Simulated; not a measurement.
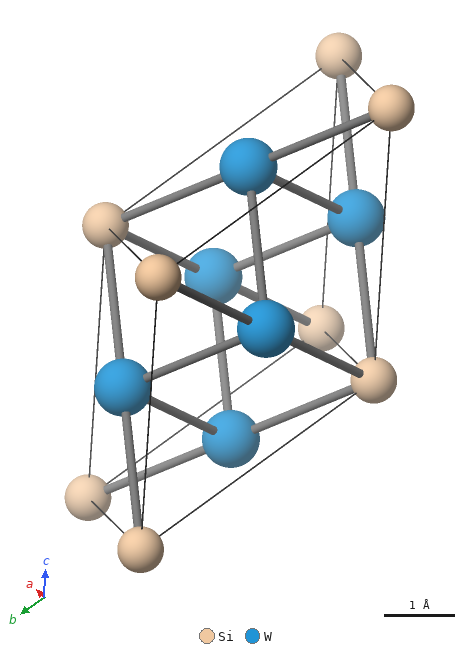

Shown here is a ball-and-stick view of the crystal, taken from a general direction. The parallelepiped is the simulation cell.

Input deck:
```yaml
crystal:
  lattice:
    - [-2.6037661908, 2.6037661908, 2.6037661908]
    - [2.6037661908, -2.6037661908, 2.6037661908]
    - [2.6037661908, 2.6037661908, -2.6037661908]
  atoms:
    - { symbol: Si, position: [0.0, 0.0, 0.0] }
    - { symbol: W, position: [0.5, 0.5, 0.0] }
    - { symbol: W, position: [0.5, 0.0, 0.5] }
    - { symbol: W, position: [0.0, 0.5, 0.5] }
basis:
  ecutwfc: 420
kpoints:
  mp_grid: { grid: [14, 14, 14] }
hamiltonian:
  xc: pbe
scf:
  occupations: { method: gaussian, width: 0.15 }
output:
  forces: true
  stress: true
  eigenvalues: true
  write_density: true
  write_potential: true
  elf: true
  volumetric_format: npy
```
Run as:
```sh
dft run input.yaml --threads 2 --pin off --max-ram 5120MiB --backend cpu --events-out ev --progress --plain --runs-dir out
```

Computational set-up: DFT PBE, scalar-relativistic, plane waves, PAW, plane waves up to 420 eV, k-point mesh 14×14×14, Gaussian smearing of 0.15 eV, no spin polarisation.

**Metal or not?**

No gap: in this calculation bands cross the Fermi level.

**How far is the cell from zero pressure?**

The computed pressure is 0.0 GPa, close to zero.

The cell started as a structure listed in the Materials Project. Earlier steps of the study, as a rule a relaxation of our own, may have changed the cell and positions, so they can lie some per cent off the listed ones. It went into a calculation with the program.
